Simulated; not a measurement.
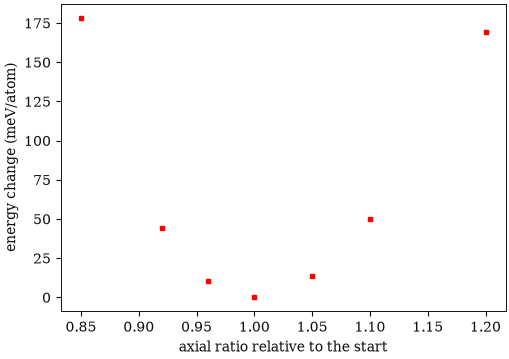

The picture above shows the energy change against relative axial ratio.

Method: deformation of a crystal at fixed volume, lengths along the axis scaled against those across it, fractional coordinates fixed, by plane-wave density functional theory with PAW datasets, free energies less that of the undisturbed cell, pressure positive in compression; scalar-relativistic. Level: r2SCAN, no spin polarisation.

Question: For which of these solids was it computed?
A. TiSi, Cmmm (No. 65), 14.6 Å³/atom, path axial
B. SnO₂, P4_2/mnm (No. 136), 12.1 Å³/atom, path tetragonal
C. AlGaN₂, P3m1 (No. 156), 10.9 Å³/atom, path axial

Answer: B, SnO₂: energy change from 0 meV/atom to 179 meV/atom. The others give: TiSi, energy change from 0 meV/atom to 127 meV/atom; AlGaN₂, energy change from 0 meV/atom to 568 meV/atom.

For AlGaN₂, limits of the calculation: reference crystal is not relaxed; the atomic fractions, and in a volume scan the shape, are frozen while scaling, which makes layered, chain and framework solids too stiff.

For SnO₂, limits of the calculation: the atomic fractions, and in a volume scan the shape, are frozen while scaling, which makes layered, chain and framework solids too stiff.

For TiSi, limits of the calculation: reference crystal is not relaxed; the atomic fractions, and in a volume scan the shape, are frozen while scaling, which makes layered, chain and framework solids too stiff.

Time and hardware: 23 of the runs behind this (r2SCAN single point; inputs of 2 to 6 atoms) took 13 s to 1.9 min of wall time each (median 50 s), on one thread of Arm Neoverse V2 or Intel Xeon at 2.5 GHz (Skylake/Cascade Lake). Launch command: `dft run input.yaml --threads 1 --pin off --max-ram 2560MiB --backend cpu --events-out ev --progress --plain --runs-dir out`. The hosts were shared, so the times are rough. The program was a development build.
